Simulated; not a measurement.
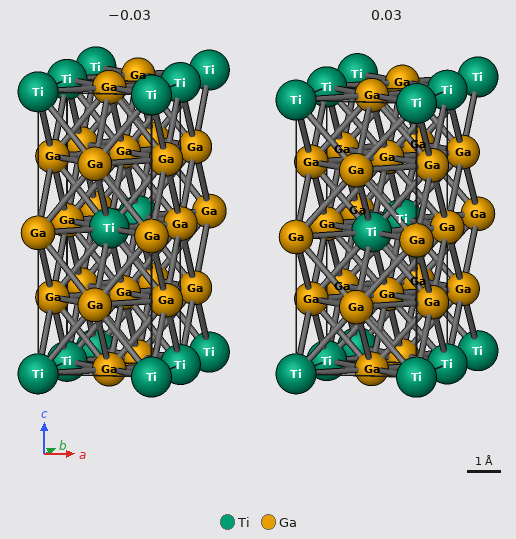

A crystal of TiGa₃ (set up in I4/mmm), under biaxial strain in the a–b plane (c relaxed, atoms fixed by symmetry), with energies (extrapolated to zero smearing) counted from the relaxed crystal, which is the row at zero. The picture shows the first and the last member. A ball-and-stick model of the cell of the calculation, repeated 1 × 2 × 1 with one cell outlined, seen slightly off an axis.

Computed with an electronic-structure code: DFT PBEsol, scalar-relativistic, plane waves, PAW. (plane-wave cutoff 420 eV; k-point mesh 10 × 10 × 4; occupations gaussian; smearing width 0.1 eV; no spin polarisation; force threshold 0.008 eV/Å)

```tsv
strain	energy (meV/atom)	a (Å)	c (Å)
−0.03	25.60	3.633	8.805
−0.02	?	?	?
−0.01	2.68	3.708	8.719
0.0	0.00	3.746	8.676
0.01	2.51	3.783	8.631
0.02	9.78	3.820	8.590
0.03	21.30	3.858	8.547
```

### One row is withheld. What does the calculation give there?

A parabola through three neighbouring rows (−0.03, −0.01, 0.0) gives, with Lagrange weights, (0.3333)(25.60) + (1.0000)(2.68) + (−0.3333)(0.00) = 11.21 meV/atom. The calculation gives 10.98 meV/atom (a = 3.671 Å, c = 8.764 Å). The estimate is 0.23 meV/atom too high. From the first member to the last: Ga–Ga 2.569 → 2.728 Å, Ga–Ti 2.569 → 2.728 Å, Ga–Ga 2.854 → 2.879 Å.

The whole series:

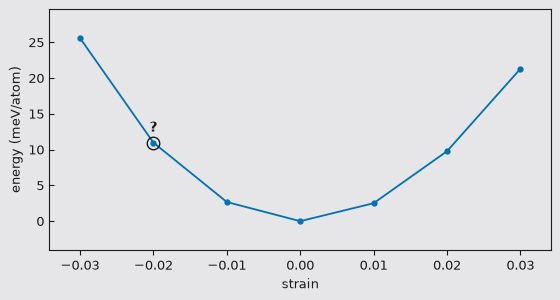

Whether another phase lies lower wasn't checked.

Wall time of the runs with 8 atoms in the input, where recorded: PBEsol single point, 28 s; PBEsol cell relaxation (6 runs), 2.1 to 2.5 min each. They ran on one thread of Arm Neoverse V1. Launch command: `dft run input.yaml --threads 1 --pin off --max-ram 2560MiB --backend cpu --events-out ev --progress --plain --runs-dir out`. Each time covers all that its run computed. The hosts were shared, so the times are rough. The program was a development build.
